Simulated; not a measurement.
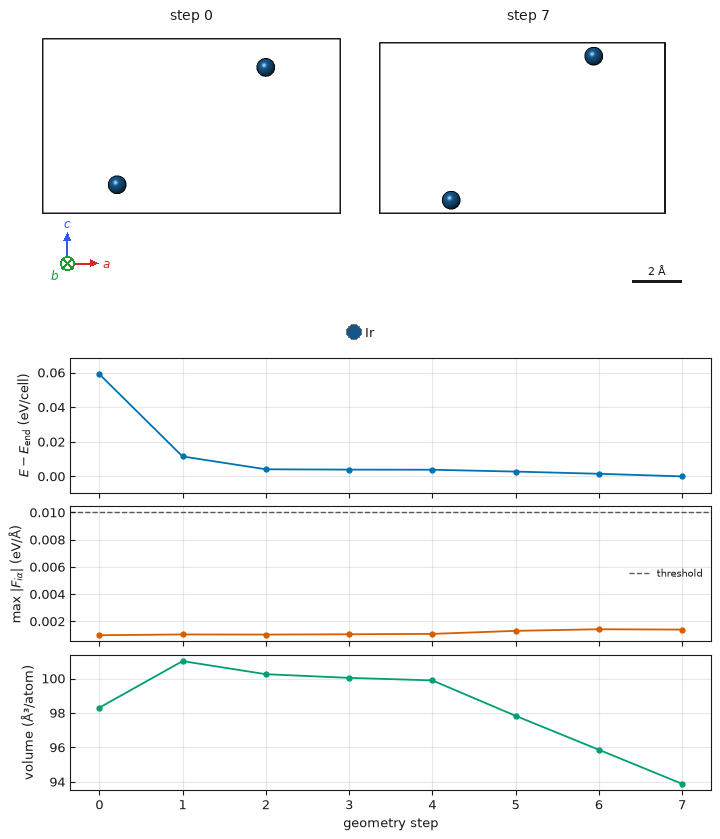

First and last geometry of a relaxation of crystalline Ir (set up in Pmma), with the history of the run. A ball-and-stick model of the cell of the calculation, seen along the b axis.

Case: ferromagnetic.

Method: DFT PBE, scalar-relativistic, plane waves, PAW. Set-up: plane-wave cutoff 420 eV; k-point mesh 4 × 18 × 6; occupations gaussian; smearing width 0.1 eV; collinear spin; cell and atoms relaxed; force threshold 0.01 eV/Å; at most 60 steps.

Question: Read the history and describe the run.

Answer: The run was cut off at its time limit before it had confirmed the relaxation, so the last structure need not be the relaxed one. After 7 geometry steps the energy has fallen by 59.1 meV per cell of the calculation. The largest force component goes from 0.00098 to 0.0014 eV/Å. Pressure: 1.51 GPa at the start and 0.06 GPa at the end. The largest moves relative to the cell, 0.61 Å, are those of Ir atoms. The volume changes by −4.5 %, with a 12.238 → 11.742 Å (−4.1 %), b 2.233 → 2.277 Å (+1.9 %), c 7.193 → 7.023 Å (−2.4 %). Among the contacts that change: Ir–Ir 2.233 → 2.277 Å. The space group stays Pmma (No. 51). Cost: 8.3 min on 1 thread of Arm Neoverse V2, on a shared host, peak memory 0.94 GiB.
